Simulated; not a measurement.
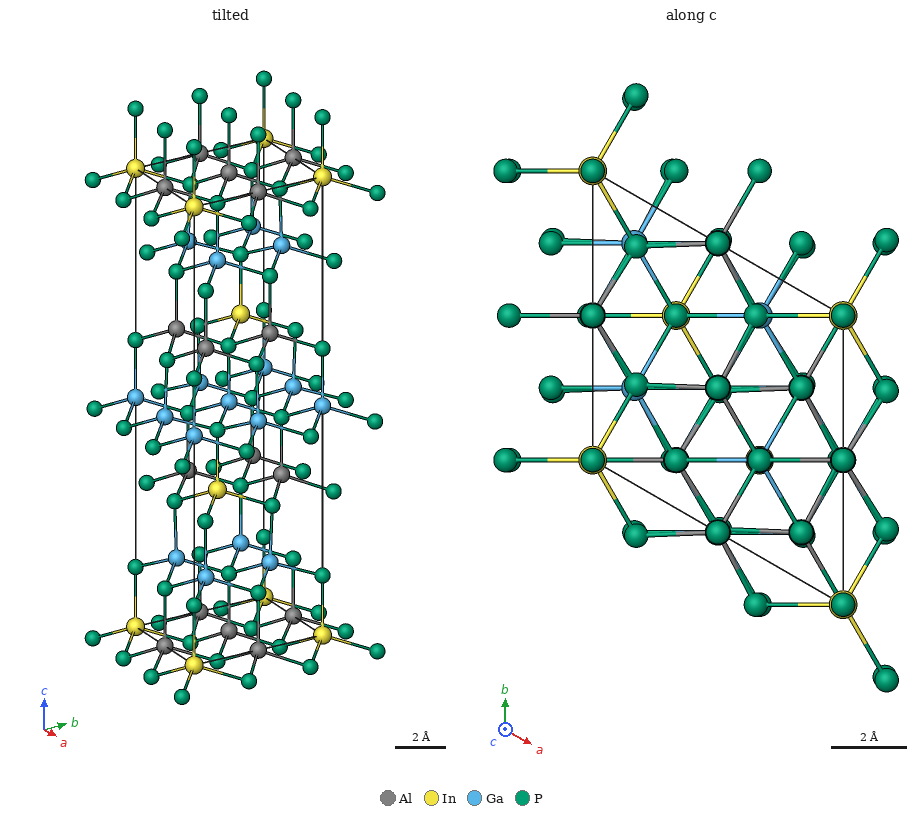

Shown here is a ball-and-stick view of the crystal, taken slightly off an axis and along the c axis. The lines enclose the conventional unit cell; boundary atoms appear with their images. Some atoms of the next cells are drawn as well.

A stick is drawn for Al–P up to 2.96 Å, Ga–P up to 2.98 Å, In–P up to 3.14 Å (cut-off distances).

The composition is Al3InGa4P8.

**Describe the environment of the Al atoms.**

Each Al has four P in a tetrahedral arrangement at about 2.4 Å.

**What are the neighbours of In?**

Four P in a tetrahedral arrangement at about 2.5 Å.

**What is the topology of the bonding, in broad terms?**

The bonds build a three-dimensional framework.

Its origin is a structure listed in the Materials Project, with elements exchanged, so it need not be a known form of the compound. The structure drawn was relaxed with the program, DFT r2SCAN, scalar-relativistic, plane waves, PAW.

Timing: the r2SCAN cell relaxation behind this (16 atoms in its input) took 6.6 min of wall time on 2 threads of virtual AMD Turin (Zen 5), with a peak memory of 2.1 GiB. The host was shared with other jobs. The program was a development build.
